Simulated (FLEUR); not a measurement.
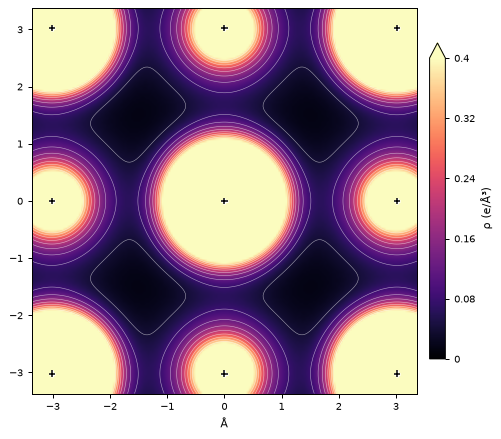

The total electron density on a plane through atoms (crosses mark nuclei in the plane).

Level of theory: Kohn-Sham DFT of a periodic cell, PBE, all-electron in FLEUR.

Candidates:
A. ZnS, a = 6.62 Å, b = 3.82 Å, c = 3.82 Å, α = 90.00°, β = 125.26°, γ = 90.00°. Space group Cm; changed on purpose from its base cell (atoms moved at random by about 0.05 A); spin-polarised.
B. RbH, a = 6.04 Å, b = 6.04 Å, c = 6.04 Å, α = 90.00°, β = 90.00°, γ = 90.00°. Space group Fm-3m.
C. ScAs, a = 5.39 Å, b = 5.39 Å, c = 5.39 Å, α = 90.00°, β = 90.00°, γ = 90.00°. Space group Fm-3m.

**Which system is this?**

Candidate B: RbH on the (001) plane of the conventional cell, which holds Rb and H. Rb–H (3.02 Å): ρ is about 0.08 e/Å³ halfway.

Cost: 3 timed runs behind this (inputs of 2 atoms) took 23 s to 2.3 min of wall time each, on one thread of Arm Neoverse V2. The hosts were shared with other jobs.
